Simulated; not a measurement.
## GaP: single-point calculation

GaP (I-4m2, 2 atoms in the cell), computed with DFT r2SCAN, scalar-relativistic, plane waves, PAW, no spin polarisation.

The structure derives from an entry of the Crystallography Open Database. It belongs to a series of runs on one base structure; here: ratio of the length along z to the lengths across it x 1.5, volume and fractional coordinates fixed. Figures and captions count atoms from 1; the log counts them from 0 in places.

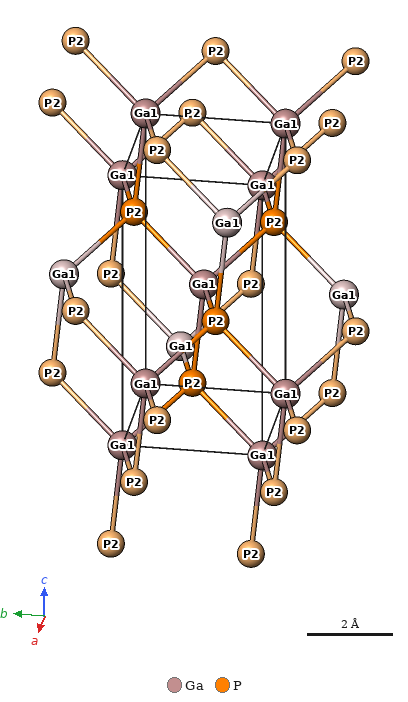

*The structure as given in the input (ball-and-stick view of the cell 2 times as large as that of the calculation, set on its symmetry axes, seen at an oblique angle; neighbours outside the cell are drawn fainter; atoms are numbered from 1 in the order of the input). An atom can appear more than once, as a periodic image.*

Near neighbours in the periodic cell (some may lie outside the picture): Ga has 4 P at 2.45 Å; P has 4 Ga at 2.45 Å.

Input:
```yaml
crystal:
  lattice:
    - [0.0, 2.3807251615, 3.5710877423]
    - [2.3807251615, 0.0, 3.5710877423]
    - [2.3807251615, 2.3807251615, 0.0]
  atoms:
    - { symbol: Ga, position: [0.0, 0.0, 0.0] }
    - { symbol: P, position: [0.75, 0.75, 0.75] }
basis:
  ecutwfc: 500
kpoints:
  mp_grid: { grid: [10, 10, 10] }
hamiltonian:
  xc: r2scan
scf:
  occupations: { method: gaussian, width: 0.05 }
output:
  forces: true
  stress: true
  eigenvalues: true
  write_density: true
  write_potential: true
  elf: true
  volumetric_format: npy
```

Machine: 1 thread of Intel Xeon @ 2.50GHz (Skylake/Cascade Lake), 189 GiB of memory available, shared host.

Launched with:
```bash
dft run input.yaml --threads 1 --pin off --max-ram 2560MiB --backend cpu --events-out ev --progress --plain --runs-dir out
```

Log:
```
Engine: dft, x86_64-unknown-linux-gnu
Pseudopotentials: kind: paw
Pseudopotential: Ga, paw, valence charge 13, recommended cutoff 500 eV (meta_gga), Ga.paw
Pseudopotential: P, paw, valence charge 5, recommended cutoff 500 eV (meta_gga), P.paw
Functional definition: r2SCAN
  parameter k0 = 0.174
  parameter k1 = 0.065
  parameter a1 = 4.9479
  exchange = r2scan_x(k0 = k0, k1 = k1, a1 = a1)
  correlation = r2scan_c
Crystal: 2 atoms, lattice volume = 40.481 Å³
Basis set: ecut = 500 eV, 1033 PW (Γ), exchange–correlation on 128×128×100 points (64 copies of the dense FFT grid, shifted against one another)
Bands: 13, of which v1, the nominal top of the filled ones, is band 9 counted from 1 (8 counted from 0)
Symmetry: 8 space group operations
Space group: I-4m2 (ITA 119), of the structure as read, at distance tolerance 3.4e-5 Å
k-points: 102 of 1000 (time reversal used)
Non-local potential: Ga, projectors of the file, l = 0: 2, l = 1: 2, l = 2: 3, l = 3: 1
Non-local potential: P, projectors of the file, l = 0: 2, l = 1: 2, l = 2: 2
PAW form: soft (Blöchl's): semilocal exchange-correlation on the pseudo side does not see the compensation charge
PAW frozen core: Ga, regenerated for the run's functional (the file was generated under x = pbe(κ = 0.804, μ = 0.2195149727645171), c = pbe(β = 0.06672455060314922))
PAW frozen core: P, regenerated for the run's functional (the file was generated under x = pbe(κ = 0.804, μ = 0.2195149727645171), c = pbe(β = 0.06672455060314922))
PAW one-centre angular grid: Ga, 590 points (default); XC on 160 Gauss nodes
PAW one-centre angular grid: P, 302 points (default); XC on 160 Gauss nodes
Initial density: superposition of atomic densities (neutral atoms: chi_scale 0, normalization atom), corrected by the library's trained network
Initial wavefunctions: pseudopotential atomic-orbital guess
Functional: x = r2scan, c = r2scan; τ floored in thin density (d = 2e-4 eV/Å³)
SCF iter   1: F=—  HF=-4549.032528 eV  |F-HF|=—  |Δ(HF+E_count)|=         —  Δρ=9.32e-3  dr2=1.62e-2  dr2_τ=4.47e-3  ethr=1.77e-3  ⟨swp⟩=6.0  Hψ=8447  notcnv=0
preconditioner: auto → Kerker (q_TF=auto, 2.384 Å⁻¹)  [metal: Δε(μ)=0.023 eV  Ē_g=15.906 eV  σ=0.050 eV  W_gap=0.26  n_scr=10 (ndim 8)  ℏωp=24.8 eV  f_vac=0.000  D(μ)=0.88/eV (n_scr^D=2)]
SCF iter   2: F=—  HF=-4549.042613 eV  |F-HF|=—  |Δ(HF+E_count)|=   1.01e-2  Δρ=3.69e-3  dr2=4.92e-3  dr2_τ=6.12e-5  ethr=9.01e-5  ⟨swp⟩=2.3  Hψ=3508  notcnv=0  defer=4
SCF iter   3: F=—  HF=-4549.042510 eV  |F-HF|=—  |Δ(HF+E_count)|=   1.03e-4  Δρ=2.65e-3  dr2=2.33e-3  dr2_τ=1.12e-5  ethr=2.73e-5  ⟨swp⟩=2.5  Hψ=2283  notcnv=0  defer=4
SCF iter   4: F=—  HF=-4549.042565 eV  |F-HF|=—  |Δ(HF+E_count)|=   5.52e-5  Δρ=4.79e-4  dr2=8.59e-5  dr2_τ=1.39e-6  ethr=1.29e-5  ⟨swp⟩=2.5  Hψ=1761  notcnv=0  defer=4
SCF iter   5: F=—  HF=-4549.042616 eV  |F-HF|=—  |Δ(HF+E_count)|=   5.12e-5  Δρ=1.46e-4  dr2=1.80e-5  dr2_τ=2.12e-7  ethr=4.77e-7  ⟨swp⟩=3.0  Hψ=2316  notcnv=0  defer=4
SCF iter   6: F=—  HF=-4549.042617 eV  |F-HF|=—  |Δ(HF+E_count)|=   7.52e-7  Δρ=3.73e-5  dr2=6.15e-7  dr2_τ=3.39e-8  ethr=9.98e-8  ⟨swp⟩=2.0  Hψ=1694  notcnv=0  defer=4
SCF iter   7: F=-4549.042617 eV  HF=-4549.042617 eV  |F-HF|=9.49e-9  |Δ(HF+E_count)|=   3.18e-7  Δρ=1.19e-5  dr2=7.55e-8  dr2_τ=6.87e-10  ethr=5.56e-10  ⟨swp⟩=11.6  Hψ=10243  notcnv=0
SCF 1 converged in 7 iterations: F = -4549.042617 eV  dr2 = 7.55e-8
  greatest PAW one-centre occupation: 0.994 electrons in one spin orbital (limit 2), on the Ga atom at site 0 (counted from 0), in its partial waves of l = 2
```

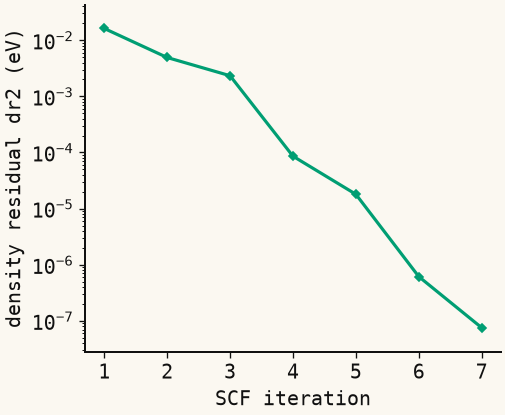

*Convergence of the self-consistent field: density residual dr2 against the SCF iteration.*

The residual falls at every step.

```
SCF converged after 7 iterations
Free energy (F): -4549.042617 eV
Harris-Foulkes:  -4549.042617 eV  (|F-HF|=9.49e-9)
Internal energy: -4549.041426 eV  (E = F + TS)
E sigma→0 (E₀):  -4549.042021 eV
Entropy (-TS):   -0.001191 eV (-0.596 meV/atom)
Fermi energy:    7.817971 eV
--- Per-component energies (eV) ---
  E_band       = -65.523165
  E_kinetic    = 183.704451
  E_local      = -2169.453629  (includes V_loc(G=0)·N_el)
  E_nonlocal   = 460.079389
  E_hartree    = 1004.727695
  E_xc         = -119.678616
  E_vxc        = -123.109900  (∫ρ·V_xc dr)
  E_paw        = -2579.303919  (= ΣΔE_a)
  E_vpaw       = -432.235667  (= ΣTr[D̂ρ^β])
  E_aug_tail   = -0.000038  (compensation charges beyond the density's cutoff)
  E_vtau       = 6.043107  (kinetic-family band-sum trace: ∫τ·v_τ [+ j·A + Jᵃ·Aᵃ] dr)
  E_ewald      = -1328.372847
  E_core_change = -0.743912  (= ΣΔE_core)
  E_smearing   = -0.001191  (= −TS)
  E_closure    = 0.000000  (closes the sum)
  Σ components = -4549.042617   (vs F -4549.042617, Δ=0.00e0)
--- Forces (eV/Å), atoms counted from 1 ---
  atom   1  Ga     0.00000000    -0.00000000     0.00000000
  atom   2  P     -0.00000000     0.00000000     0.00000000
  max |Σ_I F_I| component: 1.46e-16 eV/Å
--- Stress (GPa, compression-positive) ---
       10.055073      -0.000000      -0.000000
       -0.000000      10.055073       0.000000
       -0.000000       0.000000     -23.369011
  P = ⅓ Tr σ = -1.0863 GPa (-10.863 kbar)
--- Band table (eV; the first three rows and the last of 102) ---
  k-point 0: bands = ["-8.2322", "-8.0947", "-8.0939", "-8.0939", "-8.0822", "-5.8527", "4.4553", "6.7549", "8.2288", "8.2288", "11.9191", "11.9191", "12.6763"]
  k-point 1: bands = ["-8.2271", "-8.1081", "-8.0925", "-8.0848", "-8.0845", "-5.7128", "4.0930", "6.6349", "8.0129", "8.2050", "11.1242", "12.1454", "13.2245"]
  k-point 2: bands = ["-8.2150", "-8.1314", "-8.0936", "-8.0866", "-8.0698", "-5.3052", "3.2680", "5.6358", "8.0343", "8.1673", "10.6350", "12.7394", "13.6029"]
  k-point 101: bands = ["-8.2734", "-8.0797", "-8.0706", "-8.0706", "-8.0568", "-4.0977", "-1.4691", "6.6776", "6.6776", "11.5851", "11.8705", "15.3878", "17.5515"]
```

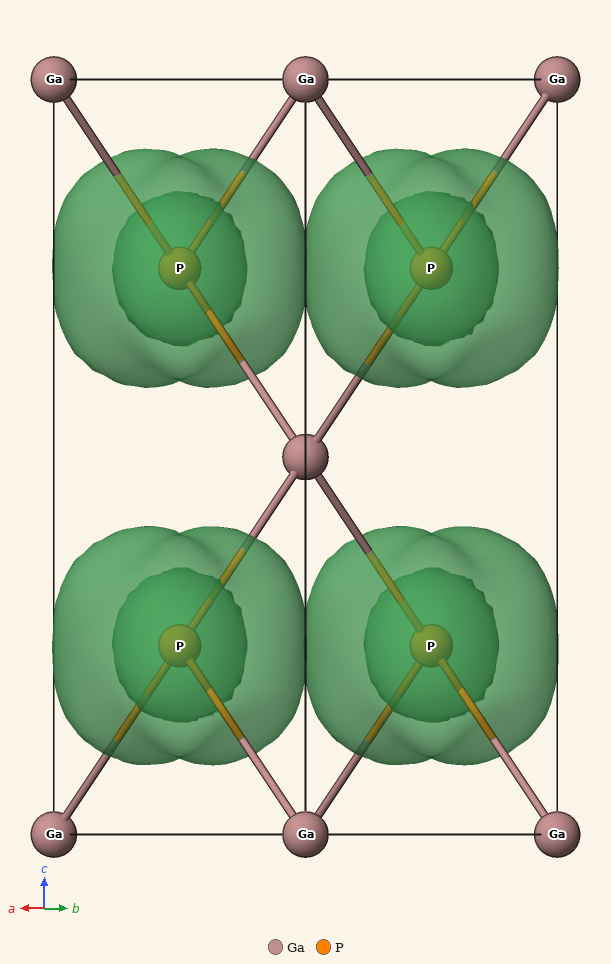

*Isosurface of the ELF at 0.7 (green), seen along [110]. Only the valence region is drawn (cores and ρ < 0.01 e/Å³ removed). Sticks mark near contacts. The outline is the cell set on symmetry axes.*

Values along some short contacts: Ga–P (2.45 Å): the ELF is about 0.70 at the midpoint. In a PAW calculation such maps are meaningful between the atoms, not at the nuclei.

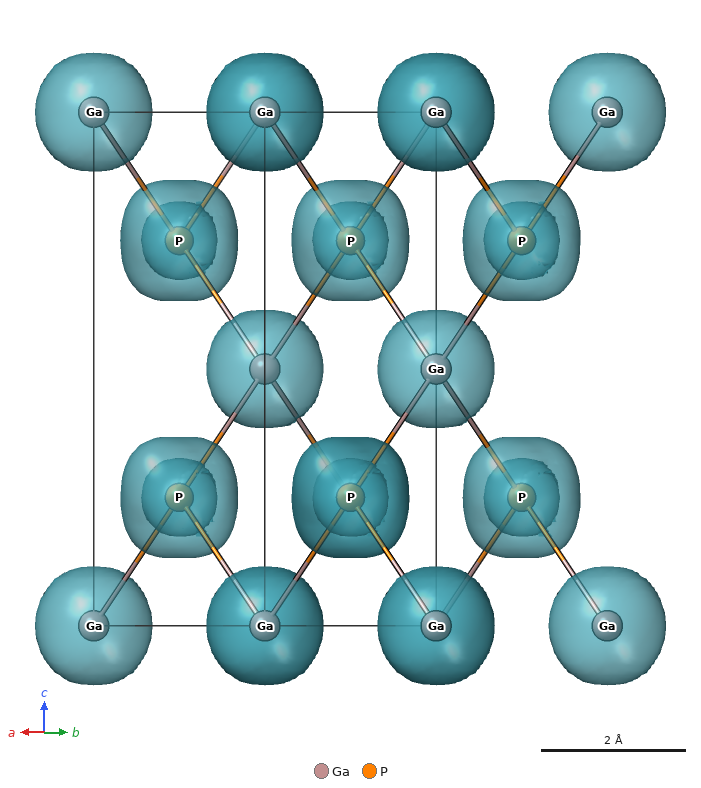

*Isosurface of the valence electron density at 0.6 e/Å³ (cyan), seen along [110]. Sticks mark near contacts. The outline is the cell set on symmetry axes.*

At this value the density breaks into separate islands; it holds about 60 % of the electrons treated as valence (semicore included). It is pinched off along the Ga–P (2.45 Å) contacts. On the grid the lowest density along these lines, outside the cores, is 0.44 e/Å³ (Ga–P, 2.45 Å).

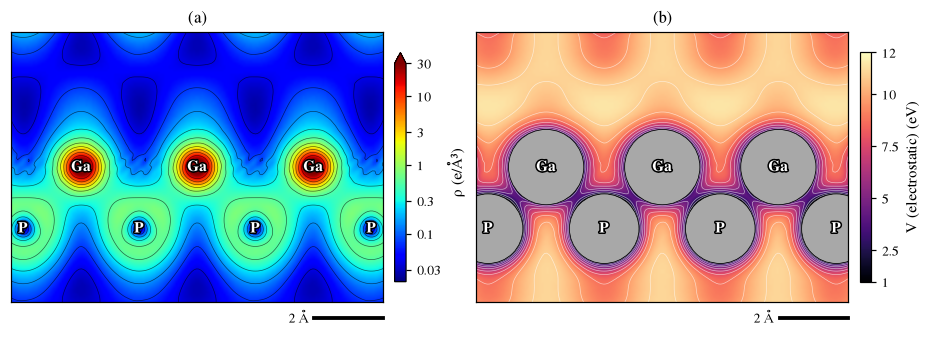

*(a) valence charge density (pseudo); (b) electrostatic potential (local pseudopotential plus Hartree) felt by an electron on the (010) plane of the conventional cell. Grey discs, where drawn, cover atomic cores.*

Ga–P (2.45 Å): ρ is about 0.46 e/Å³ halfway. Away from the nuclei the density in this plane falls to 0.03 e/Å³ at its lowest. Outside the cores the potential energy rises away from the atoms and is highest about 2.4 Å from the nearest atoms; outside the discs it spans about 10 eV, and its zero is arbitrary.

Key numbers:

| quantity | value |
| --- | --- |
| outcome | converged |
| space group (tolerance 0.01 Å) | I-4m2 (119) |
| electrons treated | 18 |
| free energy | −4549.0426 eV |
| Fermi energy | 7.818 eV |
| gap on the k-point mesh | none (metallic) |
| pressure | −1.09 GPa |
| largest force (length of the vector) | under 0.001 eV/Å |
| wall time | 31 s |
| peak memory | 0.5 GiB |
